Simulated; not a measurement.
Consider BaTl2.

```xyz
6
Lattice="5.3654 0.0000 0.0000 -2.6827 4.6466 0.0000 0.0000 0.0000 8.6337" Properties=species:S:1:pos:R:3 pbc="T T T"
Ba    0.0000    0.0000    2.1584
Ba    0.0000    0.0000    6.4753
Tl    0.0000    3.0977    3.9216
Tl    2.6827    1.5489    8.2384
Tl    2.6827    1.5489    4.7121
Tl    0.0000    3.0977    0.3953
```

Space group P6₃/mmc; a structure from a database of computed crystals, not necessarily the ambient phase; started from the database_194 prototype, which need not be the ambient phase.

Method: DFT PBE, scalar-relativistic, plane waves, PAW.

Q: What can the converged valence pseudo-density and electron localisation function tell about the bonding?

A: Tl–Tl (3.20 Å): the density is about 0.19 e/Å³ at the midpoint; the ELF is about 0.30 at the midpoint: no shared electron pair shows on this line.
Ba–Tl (3.56 Å): ρ is about 0.1 e/Å³ halfway; the ELF is about 0.10 at the midpoint: no shared electron pair shows on this line.
Tl–Tl (3.53 Å): ρ at the midpoint is about 0.13 e/Å³; the ELF is about 0.35 at the midpoint.

Q: Does the calculation give a band gap?

A: It has no gap at the Fermi level at this level of theory.

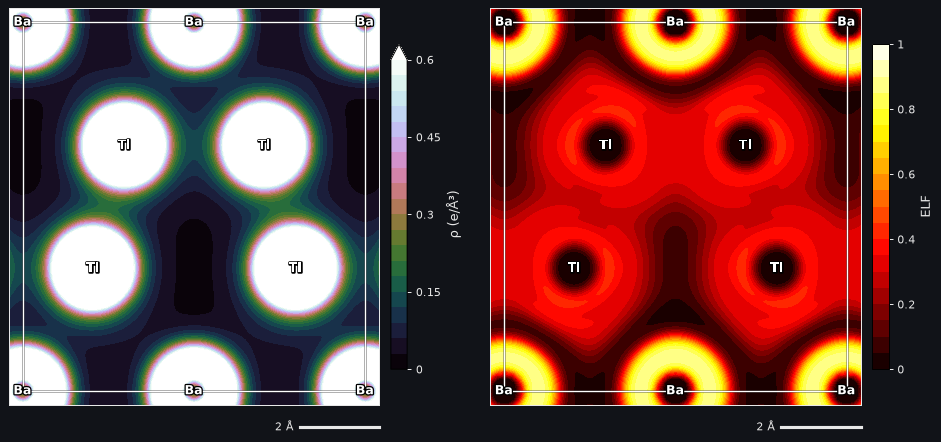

Computed valence pseudo-density and electron localisation function on the (110) plane of the conventional cell, in this order. 

In a PAW calculation such maps are meaningful between the atoms, not at the nuclei.

Timing: the PBE cell relaxation behind this (6 atoms in its input) took 2.1 min of wall time on one thread of Intel Xeon 6975P-C (Granite Rapids), with a peak memory of 0.82 GiB. Launch command: `dft run input.yaml --threads 1 --pin off --max-ram 2560MiB --backend cpu --events-out ev --progress --plain --runs-dir out`. The host was shared, so the time is rough. The program was a development build.
